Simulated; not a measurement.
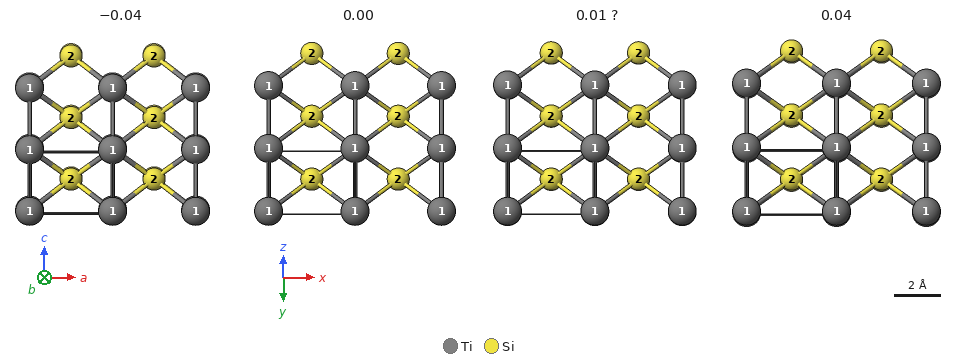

A scan of crystalline TiSi (Amm2): the cell is strained equally along x and y, with the atoms kept at their fractional coordinates. x, y and z are the Cartesian axes of the input. The picture is a ball-and-stick view of the cell of the calculation, repeated 2 × 2 × 3 with one cell outlined, seen along the b axis.

These are results of an electronic-structure code, DFT r2SCAN, scalar-relativistic, plane waves, PAW, not measurements. Set-up: plane-wave cutoff 500 eV; k-point mesh 12 × 18 × 18; occupations gaussian; smearing width 0.15 eV; no spin polarisation. Energies (free energies at the smearing named) are counted from the cell as listed in its source, which wasn't relaxed.

```json
{"strain": "−0.040", "energy change (meV/atom)": "50.3"}
{"strain": "−0.030", "energy change (meV/atom)": "25.5"}
{"strain": "−0.020", "energy change (meV/atom)": "9.3"}
{"strain": "0.000", "energy change (meV/atom)": "0.0"}
{"strain": "0.010", "energy change (meV/atom)": "?"}
{"strain": "0.030", "energy change (meV/atom)": "33.8"}
{"strain": "0.040", "energy change (meV/atom)": "55.6"}
```

### Estimate the missing energy from the other rows, and compare with the calculation.

A straight line between the two neighbours gives 11.3 meV/atom. A cubic through the four nearest rows (−0.020, 0.000, 0.030, 0.040) gives, with Lagrange weights, (−0.1000)(9.3) + (0.7500)(0.0) + (0.6000)(33.8) + (−0.2500)(55.6) = 5.4 meV/atom. The calculation gives 5.5 meV/atom, so the cubic is 0.1 meV/atom too low and the straight line 5.8 meV/atom too high, as the curve bends upwards here.

The whole profile:

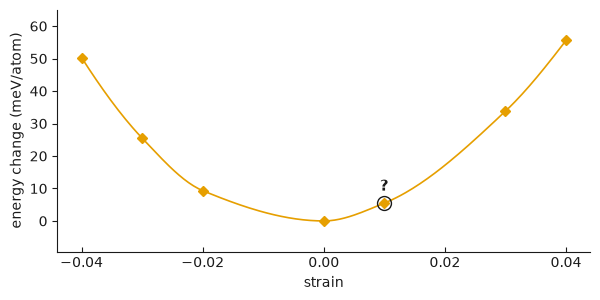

Time and hardware: 6 of the runs behind this (r2SCAN single point; inputs of 2 atoms) needed 55 to 95 s of wall time each (median 70 s), on one thread of Arm Neoverse V1. Launch command: `dft run input.yaml --threads 1 --pin off --max-ram 2560MiB --backend cpu --events-out ev --progress --plain --runs-dir out`. The hosts were shared with other jobs. The program was a development build.
